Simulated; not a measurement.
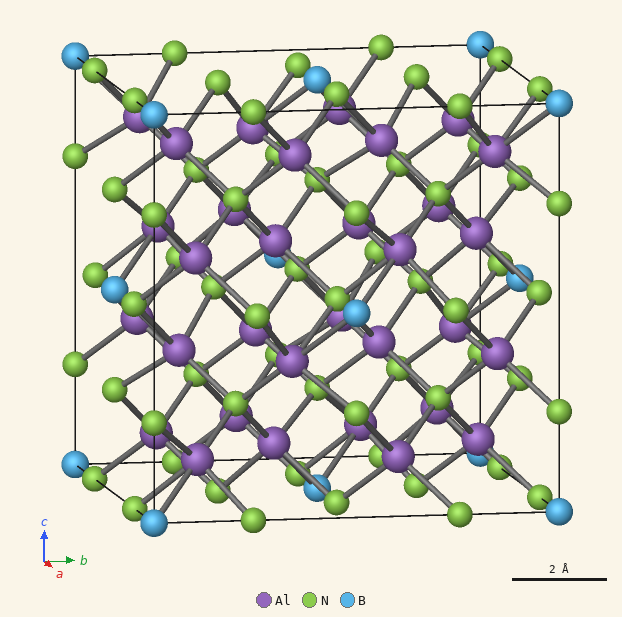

An orthographic ball-and-stick view of the structure, slightly off an axis. One conventional unit cell is framed, with atoms on its boundary repeated.

Formula: Al₈BN₈. The atoms follow space group F-43m (No. 216); the Bravais lattice is face-centred cubic. Atoms per cell: 68 (32 Al, 4 B, 32 N). N bonds to four Al in a distorted tetrahedral arrangement at about 1.8 to 1.9 Å. B is coordinated by four Al in a tetrahedral arrangement at about 2.0 Å. Al takes two kinds of site: 16e with four N in a tetrahedral arrangement at about 1.9 Å; 16e with four N and one B (about 1.8 to 1.9 Å to N, 2.0 Å to B). The bonds build a three-dimensional framework.

Its origin is a structure listed in the Materials Project, repeated into a supercell with a point defect put in. The atoms were relaxed in a fixed cell with DFT PBE, scalar-relativistic, plane waves, PAW.

Cost: the PBE relaxation behind this (17 atoms in its input) took 26 s of wall time on 4 threads of Arm Neoverse V1, with a peak memory of 0.56 GiB. The host was shared, and the program was a development build.
